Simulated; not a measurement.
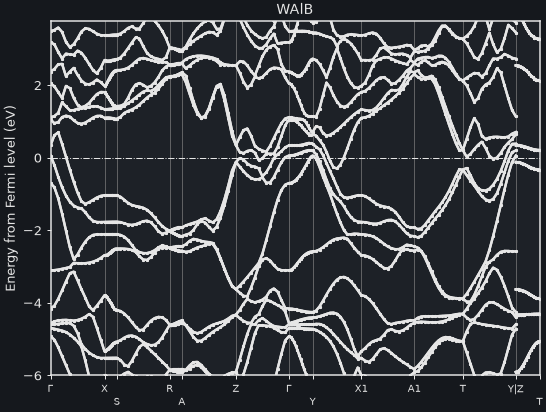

Band structure. Energies are counted from the Fermi level.

System: WAlB, space group Cmcm (No. 63), 6 atoms in the primitive cell.

```
W Al B
1.0
     1.60298   -6.95870    0.00000
     1.60298    6.95870    0.00000
     0.00000    0.00000    3.10445
W Al B
2 2 2
Direct
  0.90958 0.09042 0.25000
  0.09042 0.90958 0.75000
  0.30014 0.69986 0.75000
  0.69986 0.30014 0.25000
  0.46548 0.53452 0.75000
  0.53452 0.46548 0.25000
```

Computed with an electronic-structure code: PBEsol, built-in PAW, spin-orbit coupling, no magnetisation, 9×9×9 k mesh, 420 eV cutoff, Fermi-Dirac smearing of 0.05 eV.

Metal, semiconductor or insulator?

A metal: bands cross the Fermi level along this path.

Which levels at X1 lie nearest to the Fermi level?

At X1 the nearest levels lie 1.03 eV below and 1.10 eV above the Fermi level.

The PAW data sets were made with another functional. The cell comes from a database of computed structures, and whether it is the stable form of this composition wasn't checked. Bands are joined in order of energy, so crossings between the computed points show as kinks or gaps. In reduced coordinates of the cell that was run, X is (0.263, 0.263, 0), S is (0, 0.5, 0), R is (0, 0.5, 0.5), A is (0.263, 0.263, 0.5), Z is (0, 0, 0.5), Y is (−0.5, 0.5, 0), X1 is (−0.263, 0.737, 0), A1 is (−0.263, 0.737, 0.5) and T is (−0.5, 0.5, 0.5).

Timing: the PBEsol band structure with spin-orbit coupling behind this (6 atoms in its input) needed 2.3 min on 2 threads of Intel Xeon Platinum 8259CL (Skylake/Cascade Lake), with a peak memory of 1.2 GiB. Launch command: `dft run input.yaml --threads 2 --pin off --max-ram 5632MiB --backend cpu --events-out ev --progress --plain --runs-dir out`. The host was shared, so the time is rough. The program was a development build.
